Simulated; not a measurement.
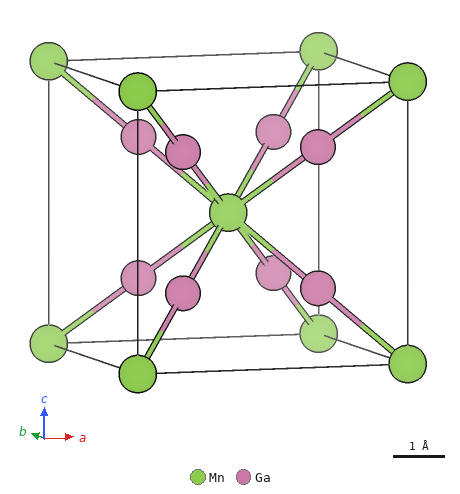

The starting point is solid MnGa₄ (set up in Im-3m). A ball-and-stick model of the conventional cell (2 times the calculation's cell), seen slightly off an axis. Lengths and directions refer to the drawn axes.

Level of theory: DFT PBE, scalar-relativistic, plane waves, PAW. (plane-wave cutoff 420 eV; k-point mesh 10 × 10 × 10; occupations gaussian; smearing width 0.1 eV; collinear spin)

The variant: All lengths are scaled by +2.0 % (volume +6.0 %), the atoms keeping their fractional coordinates. No relaxation follows.

The input:
```yaml
crystal:
  lattice:
    - [-2.8530216781, 2.8530216781, 2.8530216781]
    - [2.8530216781, -2.8530216781, 2.8530216781]
    - [2.8530216781, 2.8530216781, -2.8530216781]
  atoms:
    - { symbol: Mn, position: [0.0, 0.0, 0.0], spin: 0.74 }
    - { symbol: Ga, position: [0.0, 0.0, 0.5] }
    - { symbol: Ga, position: [0.0, 0.5, 0.0] }
    - { symbol: Ga, position: [0.5, 0.0, 0.0] }
    - { symbol: Ga, position: [0.5, 0.5, 0.5] }
basis:
  ecutwfc: 420
kpoints:
  mp_grid: { grid: [10, 10, 10] }
hamiltonian:
  xc: pbe
scf:
  occupations: { method: gaussian, width: 0.1 }
output:
  forces: true
  stress: true
  eigenvalues: true
  populations: true
magnetization:
  spin_polarized: true
```

Run as
```bash
dft run input.yaml --threads 1 --pin off --max-ram 2560MiB --backend cpu --events-out ev --progress --plain --runs-dir out
```

Q: What is the effect?

A: Energy change: +15.9 meV per atom. The pressure goes from 0.0 to −4.5 GPa. All forces vanish by symmetry. The absolute magnetisation per cell goes from 0.85 to 1.01 μB (net moment 0.61 and 0.71 μB). Both are metals. Among the bonded contacts that change: Ga–Mn 2.423 → 2.471 Å. The space group stays Im-3m (No. 229).

Drawn alike, the variant:

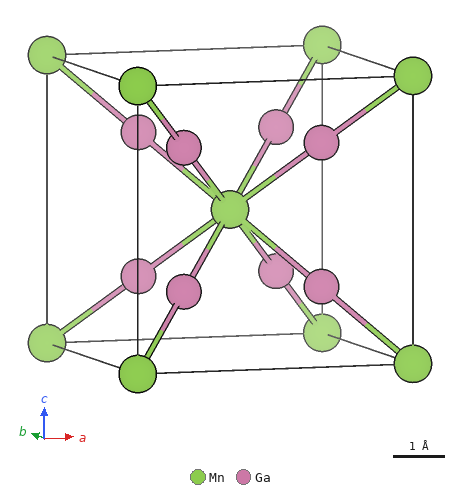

Cost: of two timed runs behind this (inputs of 5 atoms), the shorter took 74 s of wall time and the longer 2.1 min, on one thread of Intel Xeon at 2.5 GHz (Skylake/Cascade Lake) or Intel Xeon at 2.7 GHz. Among them: PBE single point, 74 s. The hosts were shared with other jobs. The program was a development build.
